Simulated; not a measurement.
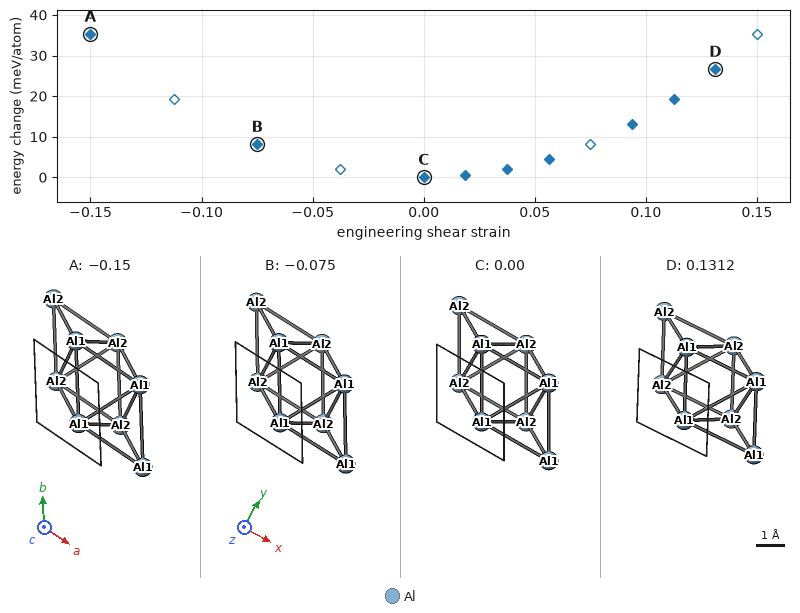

Energy scan for a crystal of Al (P6_3/mmc), in which the cell is strained in shear in the xy plane, with the atoms kept at their fractional coordinates. x, y and z are the Cartesian axes of the input. The lettered frames are marked on the plot. Hollow markers are points alike by symmetry, not computed again. A ball-and-stick model of the cell of the calculation, repeated 2 × 2 × 1 with one cell outlined, seen along the c axis.

These are results of DFT PBEsol, scalar-relativistic, plane waves, PAW, not measurements. Set-up: plane-wave cutoff 420 eV; k-point mesh 24 × 24 × 14; occupations gaussian; smearing width 0.15 eV; no spin polarisation. Energies (free energies at the smearing named) are counted from the relaxed crystal.

**Read off the main features of the energy profile.**

The lowest computed point lies at the strain 0.00 (0.0 meV/atom). The distortion takes the space group from P6_3/mmc to P2_1/m. At the strain −0.15 the cell of the drawing goes a 2.850 → 2.858 Å, b 2.850 → 3.037 Å, γ 120.0° → 126.3°.

Timing: 9 of the runs behind this (PBEsol single point; inputs of 2 atoms) took 7.4 to 38 s of wall time each (median 27 s), on one thread of Arm Neoverse V2. Launch command: `dft run input.yaml --threads 1 --pin off --max-ram 2560MiB --backend cpu --events-out ev --progress --plain --runs-dir out`. The hosts were shared, and the program was a development build.
